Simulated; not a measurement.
**Tl: 5 runs along one coordinate**

System: Tl (I4/mmm, 1 atom in the cell).
Method: DFT PBEsol, scalar-relativistic, plane waves, PAW, no spin polarisation.

The 5 runs differ only in the geometry, by a strain of the cell at fixed fractional positions. Against run 3, the strain is εxx = η and εyy = η. The structure derives from an entry of the Crystallography Open Database.

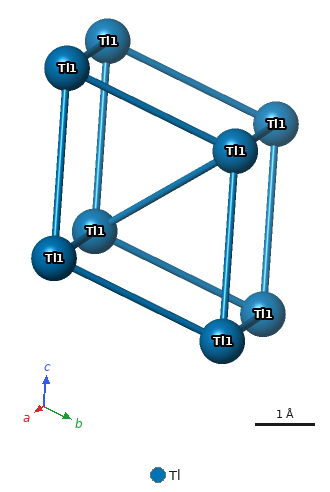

Figure 1. The structure of run 3 (ball-and-stick view of the cell of the calculation, seen slightly off an axis; atoms are numbered from 1 in the order of the input). An atom can appear more than once, as a periodic image.

## Input of run 3
```yaml
crystal:
  lattice:
    - [-1.941, 1.941, 1.88277]
    - [1.941, -1.941, 1.88277]
    - [1.941, 1.941, -1.88277]
  atoms:
    - { symbol: Tl, position: [0.0, 0.0, 0.0] }
basis:
  ecutwfc: 420
kpoints:
  mp_grid: { grid: [18, 18, 18] }
hamiltonian:
  xc: pbesol
scf:
  occupations: { method: gaussian, width: 0.15 }
output:
  forces: true
  stress: true
  eigenvalues: true
```

Command:
```bash
dft run input.yaml --threads 1 --pin off --max-ram 2560MiB --backend cpu --events-out ev --progress --plain --runs-dir out
```

Run 4 differs from it as follows:
```diff
-    - [-1.941, 1.941, 1.88277]
-    - [1.941, -1.941, 1.88277]
-    - [1.941, 1.941, -1.88277]
+    - [-1.970115, 1.970115, 1.88277]
+    - [1.970115, -1.970115, 1.88277]
+    - [1.970115, 1.970115, -1.88277]
```

## Results, with one run withheld

| run | strain parameter η (%) | free energy per atom, from the lowest run given (meV) | pressure (GPa) |
| --- | --- | --- | --- |
| 1 | −3.0000 | 15.30 | 2.94 |
| 2 | −1.5000 | 4.07 | 1.47 |
| 3 | 0.0000 | 0.00 | 0.23 |
| 4 | 1.5000 | ? | ? |
| 5 | 3.0000 | 9.42 | −1.65 |

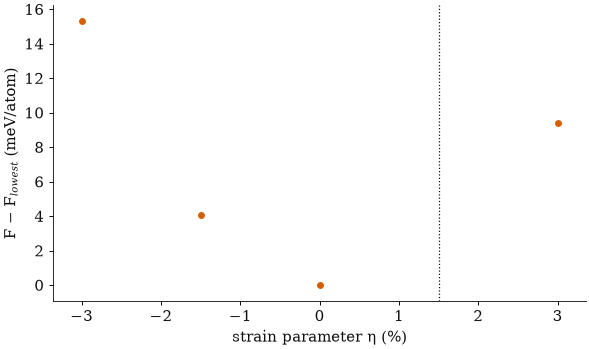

Figure 2. Free energy per atom of the runs given; the dotted line marks run 4.

What should run 4 give?

A quadratic polynomial in the coordinate, fitted to the 4 runs given, misses them by at most 0.29 meV per atom. With x = η + 0.3750, it reads F = 0.34068 − 2.0011 x + 1.3931 x² (meV per atom). At run 4 it gives 1.49 meV per atom, and the run itself gives 2.08. The fit has its minimum at η = 0.3432 %. The fit misses that run by 0.59 meV per atom.

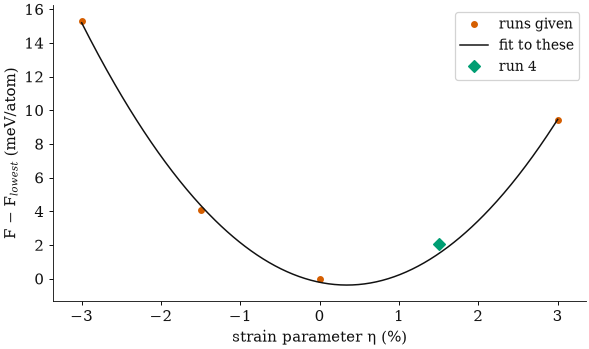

Figure 3. The fit and the withheld run.

## Output, shortened to warnings, some set-up lines, iterations and results (run 4)
```
Basis set: ecut = 420 eV, 563 PW (Γ), exchange–correlation on 48×48×48 points (8 copies of the dense FFT grid, shifted against one another)
Symmetry: 16 space group operations
k-points: 480 of 5832
Initial density: superposition of atomic densities (neutral atoms: chi_scale 0, normalization atom), corrected by the library's trained network
[...]
SCF iter   1: F=—  HF=-11295.675102 eV  |F-HF|=—  |Δ(HF+E_count)|=         —  Δρ=2.65e-3  dr2=2.29e-3  ethr=1.77e-3  ⟨swp⟩=5.1  Hψ=32781  notcnv=0
SCF iter   2: F=—  HF=-11295.673761 eV  |F-HF|=—  |Δ(HF+E_count)|=   1.34e-3  Δρ=1.17e-3  dr2=5.85e-4  ethr=1.76e-5  ⟨swp⟩=2.4  Hψ=11952  notcnv=0
SCF iter   3: F=—  HF=-11295.673528 eV  |F-HF|=—  |Δ(HF+E_count)|=   2.33e-4  Δρ=2.78e-4  dr2=2.20e-5  ethr=4.50e-6  ⟨swp⟩=2.4  Hψ=8451  notcnv=0
SCF iter   4: F=—  HF=-11295.673521 eV  |F-HF|=—  |Δ(HF+E_count)|=   6.41e-6  Δρ=1.06e-4  dr2=4.53e-6  ethr=1.69e-7  ⟨swp⟩=1.6  Hψ=6964  notcnv=0
SCF iter   5: F=—  HF=-11295.673521 eV  |F-HF|=—  |Δ(HF+E_count)|=   8.91e-7  Δρ=3.79e-5  dr2=4.16e-7  ethr=3.49e-8  ⟨swp⟩=2.1  Hψ=8017  notcnv=0
SCF iter   6: F=-11295.673521 eV  HF=-11295.673521 eV  |F-HF|=3.48e-9  |Δ(HF+E_count)|=   2.07e-8  Δρ=1.11e-5  dr2=2.27e-8  ethr=7.69e-10  ⟨swp⟩=5.8  Hψ=25188  notcnv=0
SCF 1 converged in 6 iterations: F = -11295.673521 eV  dr2 = 2.27e-8
SCF converged after 6 iterations
Free energy (F): -11295.673521 eV
Harris-Foulkes:  -11295.673521 eV  (|F-HF|=3.48e-9)
Internal energy: -11295.669709 eV  (E = F + TS)
E sigma→0 (E₀):  -11295.671615 eV
Entropy (-TS):   -0.003811 eV (-3.811 meV/atom)
Fermi energy:    9.928426 eV
--- Per-component energies (eV) ---
  E_band       = 2.349666
  E_kinetic    = 333.381987
  E_local      = -887.883449  (includes V_loc(G=0)·N_el)
  E_nonlocal   = 319.126627
  E_hartree    = 326.699881
  E_xc         = -228.773952
  E_vxc        = -142.188817  (∫ρ·V_xc dr)
  E_paw        = -10017.375762  (= ΣΔE_a)
  E_vpaw       = -273.484873  (= ΣTr[D̂ρ^β])
  E_aug_tail   = 0.000035  (compensation charges beyond the density's cutoff)
  E_ewald      = -1140.883341
  E_core_change = 0.038265  (= ΣΔE_core)
  E_smearing   = -0.003811  (= −TS)
  E_closure    = -0.000000  (closes the sum)
  Σ components = -11295.673521   (vs F -11295.673521, Δ=0.00e0)
--- Forces (eV/Å), atoms counted from 1 ---
  atom   1  Tl     0.00000000     0.00000000     0.00000000
  max |Σ_I F_I| component: 1.97e-31 eV/Å
--- Stress (GPa, compression-positive) ---
       -0.896882      -0.000000       0.000000
       -0.000000      -0.896882       0.000000
        0.000000      -0.000000      -0.580141
  P = ⅓ Tr σ = -0.7913 GPa (-7.913 kbar)
```

Notes: Spin–orbit coupling is left out, which matters for Tl.

Cost: 5 timed runs behind this (PBEsol single point) took 3.4 to 8.1 s of wall time each (median 7.9 s), on one thread of Arm Neoverse V1. The hosts were shared, so the times are rough. The program was a development build.
